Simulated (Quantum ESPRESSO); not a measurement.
## Run report: AlN, band-structure run (part 1 of 2)

AlN (F-43m, 2 atoms in the cell), computed with Kohn-Sham DFT of a periodic cell, PBE, JTH 2.0 PBE, no spin polarisation (Quantum ESPRESSO 7.5).

The structure derives from a Materials Project entry.

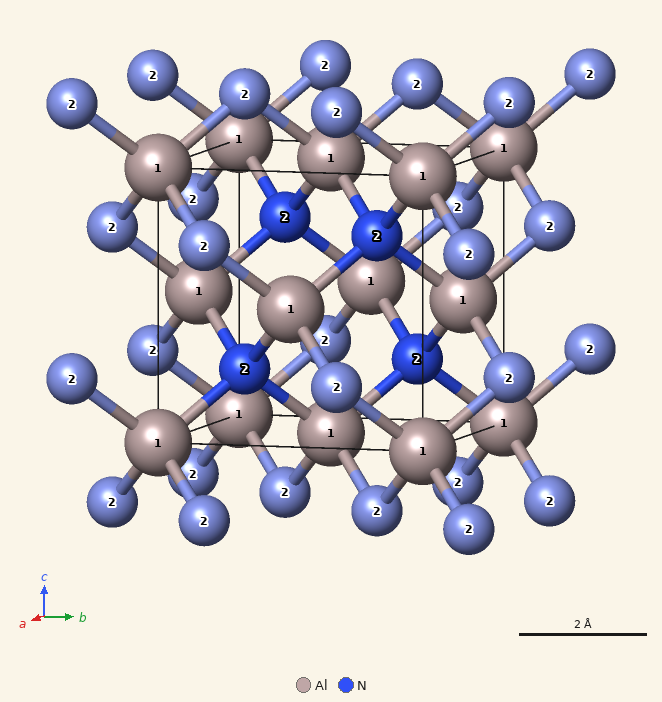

The structure (ball-and-stick view of the cell 4 times as large as that of the calculation, set on its symmetry axes, seen slightly off an axis; neighbours outside the cell are drawn fainter; atoms are numbered from 1 in the order of the input). Near neighbours in the crystal (not all of them lie inside the picture): Al has 4 N at 1.89 Å; N has 4 Al at 1.89 Å.

### Summary

| quantity | value |
| --- | --- |
| outcome | converged |
| space group (tolerance 0.01 Å) | F-43m (216) |
| electrons treated | 8 |
| free energy | −924.0757 eV |
| Fermi energy | 8.658 eV |
| gap on the k-point mesh | 3.30 eV |
| gap on the band path | 3.30 eV |
| pressure | 1.36 GPa |
| largest force (length of the vector) | under 0.001 eV/Å |
| hardware | 1 thread of Arm Neoverse V1, 24 GiB of memory available, shared host |
| wall time | 9.1 s |
| peak memory | 0.09 GiB |

Notes on the run: negative rho.

### The input
```
&CONTROL
  calculation = 'scf'
  prefix = 'pwscf'
  outdir = './tmp'
  pseudo_dir = './pseudo'
  tprnfor = .true.
  tstress = .true.
  disk_io = 'low'
/
&SYSTEM
  ibrav = 0
  nat = 2
  ntyp = 2
  ecutwfc = 40
  ecutrho = 240
  nbnd = 9
  occupations = 'smearing'
  smearing = 'fd'
  degauss = 0.00367493
/
&ELECTRONS
  conv_thr = 4d-10
  electron_maxstep = 120
  mixing_beta = 0.5
/
ATOMIC_SPECIES
Al    26.9815 Al.GGA_PBE-JTH.UPF
N     14.0070 N.GGA_PBE-JTH.UPF
CELL_PARAMETERS angstrom
   0.0000000000    2.1839935596    2.1839935596
   2.1839935596    0.0000000000    2.1839935596
   2.1839935596    2.1839935596    0.0000000000
ATOMIC_POSITIONS crystal
Al     0.0000000000    0.0000000000    0.0000000000
N      0.2500000000    0.2500000000    0.2500000000
K_POINTS automatic
10 10 10 0 0 0
```

### File pp_density.in
```
&INPUTPP
  prefix = 'pwscf'
  outdir = './tmp'
  filplot = 'density.dat'
  plot_num = 0
/
&PLOT
  nfile = 1
  filepp(1) = 'density.dat'
  iflag = 3
  output_format = 6
  fileout = 'density.cube'
/
```

### File pp_potential.in
```
&INPUTPP
  prefix = 'pwscf'
  outdir = './tmp'
  filplot = 'potential.dat'
  plot_num = 11
/
&PLOT
  nfile = 1
  filepp(1) = 'potential.dat'
  iflag = 3
  output_format = 6
  fileout = 'potential.cube'
/
```

### File bands.in
```
&CONTROL
  calculation = 'bands'
  prefix = 'pwscf'
  outdir = './tmp'
  pseudo_dir = './pseudo'
  disk_io = 'low'
  verbosity = 'high'
/
&SYSTEM
  ibrav = 0
  nat = 2
  ntyp = 2
  ecutwfc = 40
  ecutrho = 240
  nbnd = 9
  occupations = 'smearing'
  smearing = 'fd'
  degauss = 0.00367493
/
&ELECTRONS
  conv_thr = 1d-08
  electron_maxstep = 120
  mixing_beta = 0.5
  diago_full_acc = .true.
/
ATOMIC_SPECIES
Al    26.9815 Al.GGA_PBE-JTH.UPF
N     14.0070 N.GGA_PBE-JTH.UPF
CELL_PARAMETERS angstrom
   0.0000000000    2.1839935596    2.1839935596
   2.1839935596    0.0000000000    2.1839935596
   2.1839935596    2.1839935596    0.0000000000
ATOMIC_POSITIONS crystal
Al     0.0000000000    0.0000000000    0.0000000000
N      0.2500000000    0.2500000000    0.2500000000
K_POINTS crystal
60
 0.0000000000  0.0000000000  0.0000000000 1
 0.0625000000  0.0000000000  0.0625000000 1
 0.1250000000  0.0000000000  0.1250000000 1
 0.1875000000  0.0000000000  0.1875000000 1
 0.2500000000  0.0000000000  0.2500000000 1
 0.3125000000  0.0000000000  0.3125000000 1
 0.3750000000  0.0000000000  0.3750000000 1
 0.4375000000  0.0000000000  0.4375000000 1
 0.5000000000  0.0000000000  0.5000000000 1
 0.5000000000  0.0625000000  0.5625000000 1
 0.5000000000  0.1250000000  0.6250000000 1
 0.5000000000  0.1875000000  0.6875000000 1
 0.5000000000  0.2500000000  0.7500000000 1
 0.4375000000  0.3125000000  0.7500000000 1
 0.3750000000  0.3750000000  0.7500000000 1
 0.3375000000  0.3375000000  0.6750000000 1
 0.3000000000  0.3000000000  0.6000000000 1
 0.2625000000  0.2625000000  0.5250000000 1
 0.2250000000  0.2250000000  0.4500000000 1
 0.1875000000  0.1875000000  0.3750000000 1
 0.1500000000  0.1500000000  0.3000000000 1
 0.1125000000  0.1125000000  0.2250000000 1
 0.0750000000  0.0750000000  0.1500000000 1
 0.0375000000  0.0375000000  0.0750000000 1
 0.0000000000  0.0000000000  0.0000000000 1
 0.0625000000  0.0625000000  0.0625000000 1
 0.1250000000  0.1250000000  0.1250000000 1
 0.1875000000  0.1875000000  0.1875000000 1
 0.2500000000  0.2500000000  0.2500000000 1
 0.3125000000  0.3125000000  0.3125000000 1
 0.3750000000  0.3750000000  0.3750000000 1
 0.4375000000  0.4375000000  0.4375000000 1
 0.5000000000  0.5000000000  0.5000000000 1
 0.5250000000  0.4500000000  0.5250000000 1
 0.5500000000  0.4000000000  0.5500000000 1
 0.5750000000  0.3500000000  0.5750000000 1
 0.6000000000  0.3000000000  0.6000000000 1
 0.6250000000  0.2500000000  0.6250000000 1
 0.5833333333  0.2500000000  0.6666666667 1
 0.5416666667  0.2500000000  0.7083333333 1
 0.5000000000  0.2500000000  0.7500000000 1
 0.5000000000  0.2857142857  0.7142857143 1
 0.5000000000  0.3214285714  0.6785714286 1
 0.5000000000  0.3571428571  0.6428571429 1
 0.5000000000  0.3928571429  0.6071428571 1
 0.5000000000  0.4285714286  0.5714285714 1
 0.5000000000  0.4642857143  0.5357142857 1
 0.5000000000  0.5000000000  0.5000000000 1
 0.4821428571  0.4821428571  0.5357142857 1
 0.4642857143  0.4642857143  0.5714285714 1
 0.4464285714  0.4464285714  0.6071428571 1
 0.4285714286  0.4285714286  0.6428571429 1
 0.4107142857  0.4107142857  0.6785714286 1
 0.3928571429  0.3928571429  0.7142857143 1
 0.3750000000  0.3750000000  0.7500000000 1
 0.6250000000  0.2500000000  0.6250000000 1
 0.5937500000  0.1875000000  0.5937500000 1
 0.5625000000  0.1250000000  0.5625000000 1
 0.5312500000  0.0625000000  0.5312500000 1
 0.5000000000  0.0000000000  0.5000000000 1
```

Command:
```bash
OMP_NUM_THREADS=1 pw.x -in pw.in > pw.out
OMP_NUM_THREADS=1 pp.x -in pp_density.in > pp_density.out
OMP_NUM_THREADS=1 pp.x -in pp_potential.in > pp_potential.out
OMP_NUM_THREADS=1 pw.x -in bands.in > bands.out
```

### The program's output
```
This program is part of the open-source Quantum ESPRESSO suite
     for quantum simulation of materials; please cite
         "P. Giannozzi et al., J. Phys.:Condens. Matter 21 395502 (2009);
         "P. Giannozzi et al., J. Phys.:Condens. Matter 29 465901 (2017);
         "P. Giannozzi et al., J. Chem. Phys. 152 154105 (2020);
          URL
     in publications or presentations arising from this work. More details at

     file Al.GGA_PBE-JTH.UPF: wavefunction(s)  3S 0S 3P 0P renormalized
     file N.GGA_PBE-JTH.UPF: wavefunction(s)  0S 0P renormalized
     Message from routine setup:
     using ibrav=0 with symmetry is DISCOURAGED, use correct ibrav instead

     G-vector sticks info
     --------------------
     sticks:   dense  smooth     PW     G-vecs:    dense   smooth      PW
     Sum         559     379    121                 8801     4909     941

     Using Slab Decomposition

     bravais-lattice index     =            0
     lattice parameter (alat)  =       5.8367  a.u.
     unit-cell volume          =     140.5985 (a.u.)^3
     number of atoms/cell      =            2
     number of atomic types    =            2
     number of electrons       =         8.00
     number of Kohn-Sham states=            9
     kinetic-energy cutoff     =      40.0000  Ry
     charge density cutoff     =     240.0000  Ry
     scf convergence threshold =      4.0E-10
     mixing beta               =       0.5000
     number of iterations used =            8  plain     mixing
     Exchange-correlation= SLA PW PBX PBC
                           (   1   4   3   4   0   0   0)

     celldm(1)=   5.836671  celldm(2)=   0.000000  celldm(3)=   0.000000
     celldm(4)=   0.000000  celldm(5)=   0.000000  celldm(6)=   0.000000

     crystal axes: (cart. coord. in units of alat)
               a(1) = (   0.000000   0.707107   0.707107 )
               a(2) = (   0.707107   0.000000   0.707107 )
               a(3) = (   0.707107   0.707107   0.000000 )

     reciprocal axes: (cart. coord. in units 2 pi/alat)
               b(1) = ( -0.707107  0.707107  0.707107 )
               b(2) = (  0.707107 -0.707107  0.707107 )
               b(3) = (  0.707107  0.707107 -0.707107 )

     PseudoPot. # 1 for Al read from file:
     Al.GGA_PBE-JTH.UPF
     Pseudo is Projector augmented-wave + core cor, Zval =  3.0
     Generated using ATOMPAW code
     Shape of augmentation charge: SINC**2
     Using radial grid of  982 points,  4 beta functions with:
                l(1) =   0
                l(2) =   0
                l(3) =   1
                l(4) =   1
     Q(r) pseudized with 0 coefficients

     PseudoPot. # 2 for N  read from file:
     N.GGA_PBE-JTH.UPF
     Pseudo is Projector augmented-wave + core cor, Zval =  5.0
     Generated using ATOMPAW code
     Shape of augmentation charge: SINC**2
     Using radial grid of  933 points,  4 beta functions with:
                l(1) =   0
                l(2) =   0
                l(3) =   1
                l(4) =   1
     Q(r) pseudized with 0 coefficients

     atomic species   valence    mass     pseudopotential
     Al                3.00    26.98150     Al( 1.00)
     N                 5.00    14.00700     N ( 1.00)

     24 Sym. Ops. (no inversion) found

   Cartesian axes

     site n.     atom                  positions (alat units)
         1        Al     tau(   1) = (   0.0000000   0.0000000   0.0000000  )
         2        N      tau(   2) = (   0.3535534   0.3535534   0.3535534  )

     number of k points=    47  Fermi-Dirac smearing, width (Ry)=  0.0037
                       cart. coord. in units 2pi/alat
        k(    1) = (   0.0000000   0.0000000   0.0000000), wk =   0.0020000
        k(    2) = (   0.0707107   0.0707107  -0.0707107), wk =   0.0160000
        k(    3) = (   0.1414214   0.1414214  -0.1414214), wk =   0.0160000
        k(    4) = (   0.2121320   0.2121320  -0.2121320), wk =   0.0160000
        k(    5) = (   0.2828427   0.2828427  -0.2828427), wk =   0.0160000
        k(    6) = (  -0.3535534  -0.3535534   0.3535534), wk =   0.0080000
        k(    7) = (   0.1414214  -0.0000000   0.0000000), wk =   0.0120000
        k(    8) = (   0.2121320   0.0707107  -0.0707107), wk =   0.0480000
        k(    9) = (   0.2828427   0.1414214  -0.1414214), wk =   0.0480000
        k(   10) = (   0.3535534   0.2121320  -0.2121320), wk =   0.0480000
        k(   11) = (  -0.2828427  -0.4242641   0.4242641), wk =   0.0480000
        k(   12) = (  -0.2121320  -0.3535534   0.3535534), wk =   0.0480000
        k(   13) = (  -0.1414214  -0.2828427   0.2828427), wk =   0.0480000
        k(   14) = (  -0.0707107  -0.2121320   0.2121320), wk =   0.0480000
        k(   15) = (   0.0000000  -0.1414214   0.1414214), wk =   0.0240000
        k(   16) = (   0.2828427  -0.0000000   0.0000000), wk =   0.0120000
        k(   17) = (   0.3535534   0.0707107  -0.0707107), wk =   0.0480000
        k(   18) = (   0.4242641   0.1414214  -0.1414214), wk =   0.0480000
        k(   19) = (  -0.2121320  -0.4949747   0.4949747), wk =   0.0480000
        k(   20) = (  -0.1414214  -0.4242641   0.4242641), wk =   0.0480000
        k(   21) = (  -0.0707107  -0.3535534   0.3535534), wk =   0.0480000
        k(   22) = (   0.0000000  -0.2828427   0.2828427), wk =   0.0240000
        k(   23) = (   0.4242641   0.0000000  -0.0000000), wk =   0.0120000
        k(   24) = (   0.4949747   0.0707107  -0.0707107), wk =   0.0480000
        k(   25) = (  -0.1414214  -0.5656854   0.5656854), wk =   0.0480000
        k(   26) = (  -0.0707107  -0.4949747   0.4949747), wk =   0.0480000
        k(   27) = (  -0.0000000  -0.4242641   0.4242641), wk =   0.0240000
        k(   28) = (   0.5656854  -0.0000000   0.0000000), wk =   0.0120000
        k(   29) = (  -0.0707107  -0.6363961   0.6363961), wk =   0.0480000
        k(   30) = (   0.0000000  -0.5656854   0.5656854), wk =   0.0240000
        k(   31) = (  -0.7071068   0.0000000   0.0000000), wk =   0.0060000
        k(   32) = (   0.2828427   0.1414214   0.0000000), wk =   0.0480000
        k(   33) = (   0.3535534   0.2121320  -0.0707107), wk =   0.0960000
        k(   34) = (  -0.2828427  -0.4242641   0.5656854), wk =   0.0960000
        k(   35) = (  -0.2121320  -0.3535534   0.4949747), wk =   0.0480000
        k(   36) = (   0.4242641   0.1414214  -0.0000000), wk =   0.0480000
        k(   37) = (  -0.2121320  -0.4949747   0.6363961), wk =   0.0960000
        k(   38) = (  -0.1414214  -0.4242641   0.5656854), wk =   0.0960000
        k(   39) = (  -0.0707107  -0.3535534   0.4949747), wk =   0.0960000
        k(   40) = (   0.0000000  -0.2828427   0.4242641), wk =   0.0480000
        k(   41) = (  -0.1414214  -0.5656854   0.7071068), wk =   0.0480000
        k(   42) = (  -0.0707107  -0.4949747   0.6363961), wk =   0.0960000
        k(   43) = (   0.0000000  -0.4242641   0.5656854), wk =   0.0480000
        k(   44) = (  -0.7071068   0.1414214   0.0000000), wk =   0.0240000
        k(   45) = (  -0.1414214  -0.4242641   0.7071068), wk =   0.0480000
        k(   46) = (  -0.0707107  -0.3535534   0.6363961), wk =   0.0480000
        k(   47) = (  -0.7071068   0.2828427   0.0000000), wk =   0.0240000

     Dense  grid:     8801 G-vectors     FFT dimensions: (  30,  30,  30)

     Smooth grid:     4909 G-vectors     FFT dimensions: (  24,  24,  24)

     Check: negative core charge=   -0.000014

     Initial potential from superposition of free atoms

     starting charge       7.9977, renormalised to       8.0000

     negative rho (up, down):  3.339E-04 0.000E+00
     Starting wfcs are   16 randomized atomic wfcs

     Self-consistent Calculation

     iteration #  1     ecut=    40.00 Ry     beta= 0.50
     Davidson diagonalization with overlap
     ethr =  1.00E-02,  avg # of iterations =  4.6

     negative rho (up, down):  1.937E-04 0.000E+00

     total energy              =     -67.74124011 Ry
     estimated scf accuracy    <       0.59019154 Ry

     iteration #  2     ecut=    40.00 Ry     beta= 0.50
     Davidson diagonalization with overlap
     ethr =  7.38E-03,  avg # of iterations =  1.9

     negative rho (up, down):  2.073E-04 0.000E+00

     total energy              =     -67.90424302 Ry
     estimated scf accuracy    <       0.08010042 Ry

     iteration #  3     ecut=    40.00 Ry     beta= 0.50
     Davidson diagonalization with overlap
     ethr =  1.00E-03,  avg # of iterations =  1.3

     negative rho (up, down):  1.914E-04 0.000E+00

     total energy              =     -67.91796296 Ry
     estimated scf accuracy    <       0.00429631 Ry

     iteration #  4     ecut=    40.00 Ry     beta= 0.50
     Davidson diagonalization with overlap
     ethr =  5.37E-05,  avg # of iterations =  2.2

     negative rho (up, down):  1.914E-04 0.000E+00

     total energy              =     -67.91829707 Ry
     estimated scf accuracy    <       0.00047140 Ry

     iteration #  5     ecut=    40.00 Ry     beta= 0.50
     Davidson diagonalization with overlap
     ethr =  5.89E-06,  avg # of iterations =  2.2

     negative rho (up, down):  1.855E-04 0.000E+00

     total energy              =     -67.91829993 Ry
     estimated scf accuracy    <       0.00005747 Ry

     iteration #  6     ecut=    40.00 Ry     beta= 0.50
     Davidson diagonalization with overlap
     ethr =  7.18E-07,  avg # of iterations =  2.0

     negative rho (up, down):  1.852E-04 0.000E+00

     total energy              =     -67.91831396 Ry
     estimated scf accuracy    <       0.00000343 Ry
```
